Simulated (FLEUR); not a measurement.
## A series of single points on MgB2

System: MgB2 (3 atoms in the cell).
Method: Kohn-Sham DFT of a periodic cell, WC, all-electron, no spin polarisation (FLEUR MaX-R8.1 (later development tree)).

The 5 runs differ only in the geometry, by an even scaling of the cell at fixed fractional positions. The structure derives from an entry of the Crystallography Open Database.

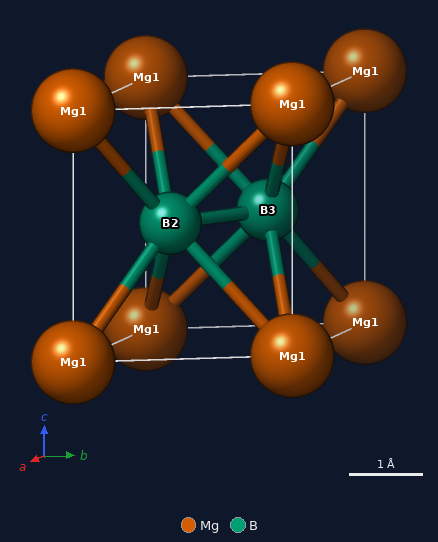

Figure 1. The structure of run 3 (ball-and-stick view of the cell of the calculation, seen slightly off an axis; atoms are numbered from 1 in the order of the input).

### Input of run 3
```
<?xml version="1.0" encoding="UTF-8" standalone="no"?>
<fleurInput fleurInputVersion="0.39">
   <comment>
      MgB2                                                                                                
   </comment>
   <calculationSetup>
      <cutoffs Kmax="4.77" Gmax="14.8" GmaxXC="14.8" numbands="0"/>
      <scfLoop itmax="60" minDistance="0.00001" maxIterBroyd="15" imix="Anderson" alpha="0.05" precondParam="0.0" spinf="2.0" sdNocoIR="T"/>
      <coreElectrons ctail="T" frcor="F" kcrel="0" coretail_lmax="0"/>
      <xcFunctional name="wc" relativisticCorrections="F"/>
      <magnetism jspins="1"/>
      <soc l_soc="F" theta="0.0" phi="0.0" spav="F"/>
      <expertModes spex="0" secvar="F"/>
      <geometryOptimization l_f="F" forcealpha="1.0" forcemix="BFGS" epsdisp="0.00001" epsforce="0.00001"/>
      <ldaU l_linMix="F" mixParam="0.05" spinf="1.0"/>
   </calculationSetup>
   <cell>
      <bzIntegration valenceElectrons="16.0" mode="hist" fermiSmearingEnergy="0.00183747">
         <kPointListSelection listName="default-1"/>
         <!-- k-points included here -->
         <xi:include xmlns:xi="http://www.w3.org/2001/XInclude" href="kpts.xml"> </xi:include>
      </bzIntegration>
      <!-- symmetry operations included here -->
      <xi:include xmlns:xi="http://www.w3.org/2001/XInclude" href="sym.xml"> </xi:include>
      <bulkLattice scale="1.0000000000">
         <bravaisMatrix>
            <row-1>    5.8298050943909994     0.0000000000000000     0.0000000000000000</row-1>
            <row-2>   -2.9149025471954997     5.0487593109017990     0.0000000000000000</row-2>
            <row-3>    0.0000000000000000     0.0000000000000000     6.6575051369658000</row-3>
         </bravaisMatrix>
      </bulkLattice>
   </cell>
   <atomSpecies>
      <species name="Magnesium (Mg)" element="Mg" atomicNumber="12">
         <mtSphere radius="2.66" gridPoints="879" logIncrement="0.013"/>
         <atomicCutoffs lmax="11" lnonsphr="8"/>
         <electronConfig flipSpins="F">
            <coreConfig>(1s1/2)</coreConfig>
            <valenceConfig>(2s1/2) (2p1/2) (2p3/2) (3s1/2)</valenceConfig>
         </electronConfig>
         <energyParameters s="3" p="2" d="3" f="4"/>
         <lo type="SCLO" l="0" n="2" eDeriv="0"/>
         <lo type="HELO" l="1" n="3" eDeriv="0"/>
         <lo type="HELO" l="1" n="3" eDeriv="1"/>
         <lo type="SCLO" l="2" n="3" eDeriv="2"/>
         <lo type="SCLO" l="3" n="4" eDeriv="2"/>
      </species>
      <species name="Boron (B)" element="B" atomicNumber="5">
         <mtSphere radius="1.51" gridPoints="517" logIncrement="0.02"/>
         <atomicCutoffs lmax="8" lnonsphr="6"/>
         <electronConfig flipSpins="F">
            <coreConfig>(1s1/2)</coreConfig>
            <valenceConfig>(2s1/2) (2p1/2) (2p3/2)</valenceConfig>
            <stateOccupation state="(2p1/2)" spinUp="0.166667" spinDown="0.166667"/>
            <stateOccupation state="(2p3/2)" spinUp="0.333333" spinDown="0.333333"/>
         </electronConfig>
         <energyParameters s="2" p="2" d="3" f="4"/>
         <lo type="SCLO" l="0" n="2" eDeriv="2"/>
         <lo type="SCLO" l="1" n="2" eDeriv="2"/>
         <lo type="SCLO" l="2" n="3" eDeriv="2"/>
      </species>
   </atomSpecies>
   <atomGroups>
      <atomGroup species="Magnesium (Mg)">
         <relPos label="                   1">.0000000000 .0000000000 .0000000000</relPos>
         <force calculate="T" relaxXYZ="TTT"/>
      </atomGroup>
      <atomGroup species="Boron (B)">
         <relPos label="                   2">-1.000/3.000 1.000/3.000 1.000/2.000</relPos>
         <relPos label="                   3">1.000/3.000 -1.000/3.000 1.000/2.000</relPos>
         <force calculate="T" relaxXYZ="TTT"/>
      </atomGroup>
   </atomGroups>
   <output dos="F" band="F" slice="F">
      <checks vchk="F" cdinf="F"/>
      <bandDOS minEnergy="-.5*Htr" maxEnergy="0.5*Htr" sigma="0.015" storeEVData="T"/>
      <vacuumDOS vacdos="F" integ="F" star="F" nstars="0" locx1="0.0" locy1="0.0" locx2="0.0" locy2="0.0" nstm="0" tworkf="0.0"/>
      <unfoldingBand unfoldBand="F" supercellX="1" supercellY="1" supercellZ="1"/>
      <plotting iplot="0" polar="F">
         <plot TwoD="T" vec1="  1.0  0.0  0.0" vec2="  0.0  1.0  0.0" vec3="  0.0  0.0  1.0" zero="  0.0  0.0  0.0" file="plot"/>
      </plotting>
      <chargeDensitySlicing numkpt="0" minEigenval="0.0" maxEigenval="0.0" nnne="0" pallst="F"/>
      <specialOutput eonly="F"/>
      <moessbauerParams electricFieldGradient="T" isomerShift="T" coreHyperfine="T" valenceHyperfine="T"/>
      <magneticCircularDichroism mcd="F" energyLo="-10.0" energyUp="0.0"/>
   </output>
  <!-- We include the file relax.xml here to enable relaxations (see documentation) -->
  <xi:include xmlns:xi="http://www.w3.org/2001/XInclude" href="relax.xml"> <xi:fallback/> </xi:include>
</fleurInput>
```

Command:
```bash
inpgen -f crystal.txt -profile fastHighL; fleur_MPI
```

Lattice vectors (Å) and fractional positions of run 3:
```
   3.085000    0.000000    0.000000
  -1.542500    2.671688    0.000000
   0.000000    0.000000    3.523000
Mg  0.000000  0.000000  0.000000
B   0.666667  0.333333  0.500000
B   0.333333  0.666667  0.500000
```

Run 4 has the same physical settings and fractional positions; its lattice vectors (Å) are:
```
   3.125597    0.000000    0.000000
  -1.562798    2.706846    0.000000
   0.000000    0.000000    3.569361
```

### Results, with one run withheld

| run | volume per atom (Å³) | free energy per atom, from the lowest run given (meV) |
| --- | --- | --- |
| 1 | 9.098 | 7.22 |
| 2 | 9.292 | 0.73 |
| 3 | 9.679 | 0.00 |
| 4 | 10.066 | ? |
| 5 | 10.260 | 24.41 |

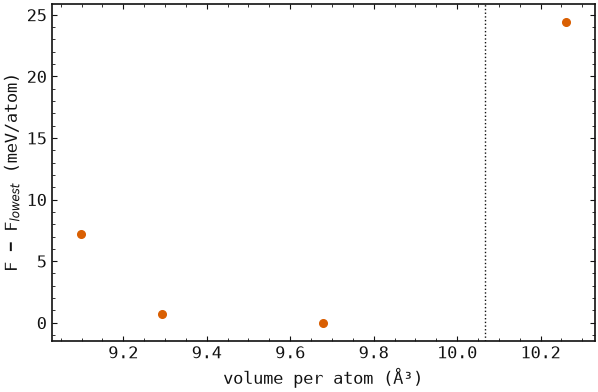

Figure 2. Free energy per atom of the runs given; the dotted line marks run 4.

Estimate the energy of run 4 from the others.

A quadratic polynomial in V^(−2/3) (the Birch–Murnaghan form), fitted to the 4 runs given, misses them by at most 0.04 meV per atom. With x = V^(−2/3) − 0.22192 Å⁻², it reads F = −1.3561 − 430.67 x + 2.0844e+05 x² (meV per atom). At run 4 it gives 13.31 meV per atom, and the run itself gives 13.30. The fit has its minimum at 9.499 Å³ per atom, where V d²F/dV² gives 155 GPa. Cell shape and fractional positions are held, so this is the stiffness under even scaling; the relaxed bulk modulus wasn't computed.

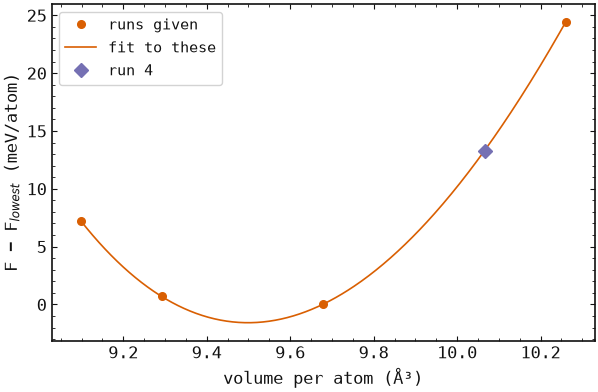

Figure 3. The fit and the withheld run.

### Output (run 4)
```
Welcome to FLEUR        (www.flapw.de)
      MaX-Release 8.1          (www.max-centre.eu)

 ========== k-point set info ==========
 Selected k-point list: default-1
 k-point list type: mesh
 10 x 10 x 8
 Number of k points: 70

 ------------Calculation Setup---------------------------
 Number of MPI-tasks      :            1
 Number of PE/node        :            1
 Number of OMP-threads    :            1
 Most efficient MPI parallelization for:
           1           2           5           7          10          14          35          70
 Additional eigenvalue parallelization possible
 Number of basis functions:          491
 Approximate size of matrices (H+S) per k-point:         0.004 GB
 --------------------------------------------------------

 Iteration:     1   Distance:      14.86671021 me/bohr^3

 Iteration:     2   Distance:      13.73909021 me/bohr^3

 Iteration:     3   Distance:       4.81075800 me/bohr^3

 Iteration:     4   Distance:       4.43898122 me/bohr^3

 Iteration:     5   Distance:       0.66879848 me/bohr^3

 Iteration:     6   Distance:       0.55797425 me/bohr^3

 Iteration:     7   Distance:       0.15398105 me/bohr^3

 Iteration:     8   Distance:       0.23959106 me/bohr^3

 Iteration:     9   Distance:       0.00585637 me/bohr^3

 Iteration:    10   Distance:       0.00552040 me/bohr^3

 Iteration:    11   Distance:       0.00065802 me/bohr^3

 Iteration:    12   Distance:       0.00003737 me/bohr^3

 Iteration:    13   Distance:       0.00004486 me/bohr^3

 Iteration:    14   Distance:       0.00000178 me/bohr^3

 ********************************************************************
 Run finished successfully
 Stop message:
   all done
 ********************************************************************
```

Time and hardware: 5 timed runs behind this (WC equation of state; inputs of 3 atoms) needed 31 to 36 s of wall time each (median 34 s), on one thread of Intel Xeon 6975P-C (Granite Rapids). The hosts were shared, so the times are rough.
